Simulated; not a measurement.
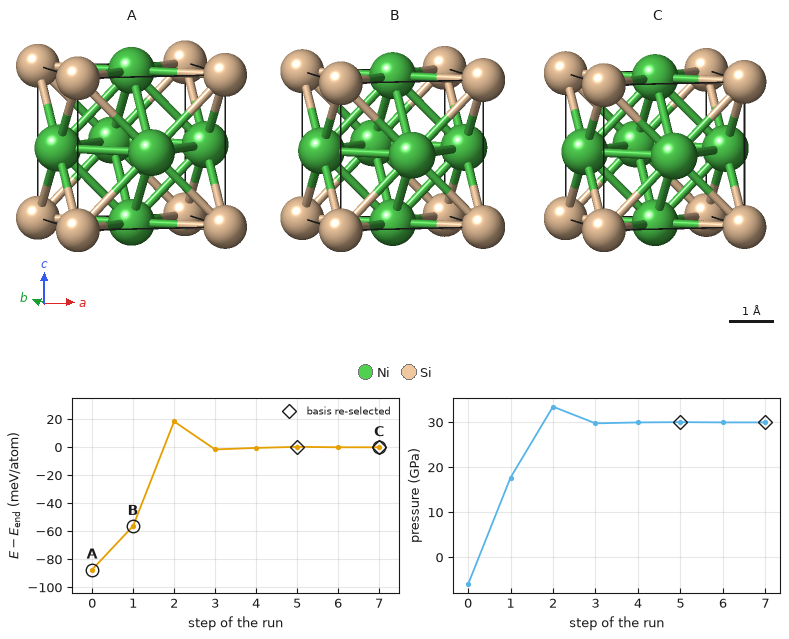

Frames of a relaxation of a crystal of SiNi3 (set up in Pm-3m), marked on the history of the run. Style: ball-and-stick. Shown: the cell of the calculation, from a free direction.

The run lets cell and atoms move.

Level of theory: Kohn-Sham DFT of a periodic cell, PBE, built-in PAW.

Input
```yaml
crystal:
  lattice:
    - [3.542, 0.0, 0.0]
    - [0.0, 3.542, 0.0]
    - [0.0, 0.0, 3.542]
  atoms:
    - { symbol: Ni, position: [0.5, 0.5, 0.0], spin: 1.0 }
    - { symbol: Ni, position: [0.5, 0.0, 0.5], spin: 1.0 }
    - { symbol: Ni, position: [0.0, 0.5, 0.5], spin: 1.0 }
    - { symbol: Si, position: [0.0, 0.0, 0.0] }
hamiltonian:
  xc: pbe
  pseudopotentials: { kind: paw }
magnetization:
  spin_polarized: true
kpoints:
  mp_grid: { grid: [8, 8, 8] }
scf:
  occupations: { method: fermi_dirac, width: 0.05 }
output:
  forces: true
  stress: true
  eigenvalues: true
  write_density: true
  write_potential: true
  elf: true
  volumetric_format: npy
relax:
  f_tol: 0.01
  max_steps: 40
  cell: { stress_tol: 0.05, p_target: 30.0 }
```

Run as
```bash
dft run input.yaml --threads 2 --pin off --max-ram 5632MiB --backend cpu --events-out ev --progress --plain --runs-dir out
```

> What happens along the run?

The atoms keep their places relative to the cell (all moves are under 0.005 Å). The volume changes by −13.0 %, with a = b = c 3.542 → 3.382 Å (−4.5 %). Among the contacts that change: Ni–Ni 2.505 → 2.391 Å, Ni–Si 2.505 → 2.391 Å. The space group stays Pm-3m (No. 221). The energy rises by 87.3 meV per atom in 5 accepted moves (7 points after the start). With the target pressure of 30 GPa, the enthalpy E + pV changes by −183 meV per atom. All forces vanish by symmetry, so only the cell relaxes. Pressure: −6.02 GPa at the start and 30.00 GPa at the end. At 2 points the geometry stayed and the basis and grid were re-selected for the new cell (energy shift of 0.8 meV per atom at most each time). The program noted that the starting moments weren't kept. Energy changes below include the shifts from bases selected anew. From step 0 to 1: volume −9.6 %, energy +31.1 meV per atom. From step 1 to 7: volume −3.7 %, energy +56.2 meV per atom.

| step | E − E(0), meV/atom | pressure, GPa | volume, Å³/atom | note |
| --- | --- | --- | --- | --- |
| 0 | 0.00 | -6.02 | 11.109 |  |
| 1 | 31.11 | 17.73 | 10.044 |  |
| 2 | 105.70 | 33.50 | 9.571 |  |
| 3 | 85.74 | 29.79 | 9.672 |  |
| 4 | 86.83 | 30.00 | 9.666 |  |
| 5 | 87.59 | 30.06 | 9.666 | same geometry, new basis |
| 6 | 87.28 | 30.00 | 9.668 |  |
| 7 | 87.28 | 30.00 | 9.668 | same geometry, new basis |

Limits of the set-up: only the magnetic order of this start and cell was tried (total moment 0.0 μB per cell).

Timing: the PBE cell relaxation behind this (4 atoms in its input) took 30 s on 2 threads of Arm Neoverse V2, with a peak memory of 0.4 GiB. The host was shared, so the time is rough. The program was a development build.
